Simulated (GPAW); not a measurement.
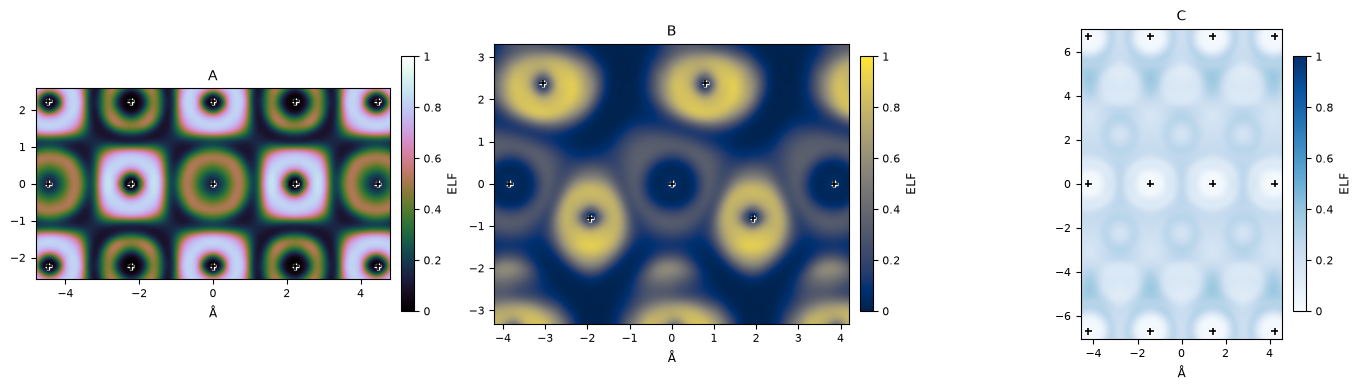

The electron localisation function of 3 systems, each on a plane through atoms (crosses mark nuclei in the plane).

Theory: Kohn-Sham DFT of a periodic cell, PBE, GPAW PAW data sets (gpaw-data 1.2.1) (GPAW 26.7.0).

System 1: FeAu, the (100) plane of the conventional cell. Space group R-3m; a structure from a database of computed crystals, not necessarily the ambient phase; spin-polarised.

```
Au Fe
1.0
     2.82350    0.00000    0.00000
    -1.41175    2.44522    0.00000
     0.00000    0.00000   13.40836
Au Fe
3 3
Direct
  0.00000 0.00000 0.00000
  0.66667 0.33333 0.33333
  0.33333 0.66667 0.66667
  0.33333 0.66667 0.16667
  0.00000 0.00000 0.50000
  0.66667 0.33333 0.83333
```

System 2: HPbNO₄, the (010) plane of the conventional cell. Space group P1; a generated structure, not necessarily the stable one.

```
H Pb N O
1.0
     3.85707    0.00178   -0.03658
     0.17353    4.33436   -0.01647
     0.75803    0.83873    5.87662
H Pb N O
1 1 1 4
Direct
  0.61511 0.89559 0.19844
  0.64597 0.44651 0.91685
  0.71474 0.23810 0.50058
  0.16958 0.47007 0.77768
  0.62919 0.97045 0.49845
  0.56424 0.92583 0.03849
  0.78022 0.42250 0.31951
```

System 3: ZrTiN₂, the (110) plane of the conventional cell. Space group P4/mmm; a structure from a database of computed crystals, not necessarily the ambient phase; computed pressure about −5 GPa in this cell.

```
CELL_PARAMETERS angstrom
3.15874 0.00000 0.00000
0.00000 3.15874 0.00000
0.00000 0.00000 4.45966
ATOMIC_POSITIONS crystal
Zr 0.00000 0.00000 0.00000
Ti 0.50000 0.50000 0.50000
N 0.50000 0.50000 0.00000
N 0.00000 0.00000 0.50000
```

Question: Match each panel to its system.

Answer: Panel A is system 3, ZrTiN₂: the plane holds Zr, Ti and N. Zr–N (2.23 Å): the ELF peaks at about 0.85 in the valence shell of N, 0.6 Å from its nucleus, and drops to about 0.20 between the two atoms: no localised pair shows between them. Panel B is system 2, HPbNO₄: the plane holds Pb and O. Pb–O (2.10 Å): the ELF peaks at about 0.75 in the valence shell of O, 0.6 Å from its nucleus, and drops to about 0.25 between the two atoms. Panel C is system 1, FeAu: the plane holds Au and Fe. Au–Au (2.82 Å): the ELF is about 0.20 at the midpoint: no shared electron pair shows on this line.

Run times: 3 timed runs behind this (inputs of 2 to 7 atoms) needed 18 s to 6.4 min of wall time each, on 1 to 8 threads or MPI ranks of Arm Neoverse V1 or Intel Xeon Platinum 8259CL (Skylake/Cascade Lake). The hosts were shared with other jobs.
